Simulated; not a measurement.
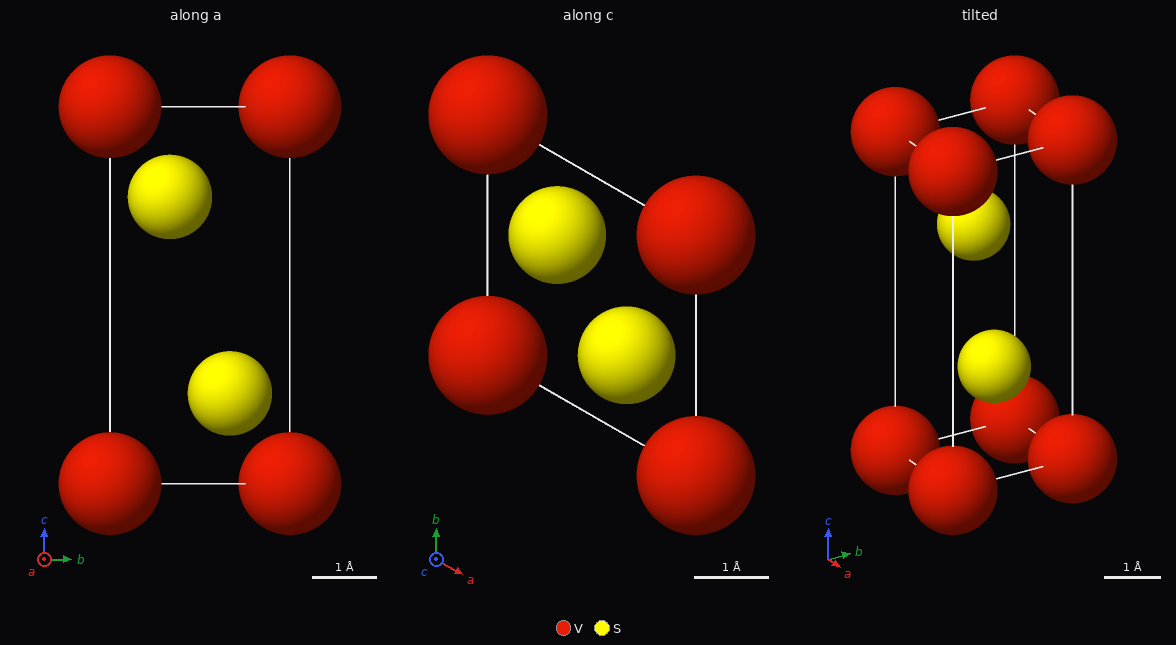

A spheres-only rendering, viewed along the a axis, along the c axis and slightly off an axis. One conventional unit cell is outlined, and atoms on its boundary appear in each equivalent place.

Lattice: a = 3.270 Å, b = 3.270 Å, c = 5.933 Å, α = 90.00°, β = 90.00°, γ = 120.00°.

### Determine the stoichiometry.

VS₂. The cell holds 1 V, 2 S, counting shared atoms by their share.

### Determine the space group.

P-3m1 (No. 164), with V on 1a and S on 2d.

### Identify the structure type.

Cadmium iodide (CdI₂, 1T) type.

It goes back to a structure listed in the Materials Project. Earlier steps of the study may have refined or changed the cell and positions. The program was used for an electronic-structure calculation on it.

Run time: the PBE single point behind this (3 atoms in its input) took 12 s (wall time) on one thread (processor not recorded). The program was a development build.
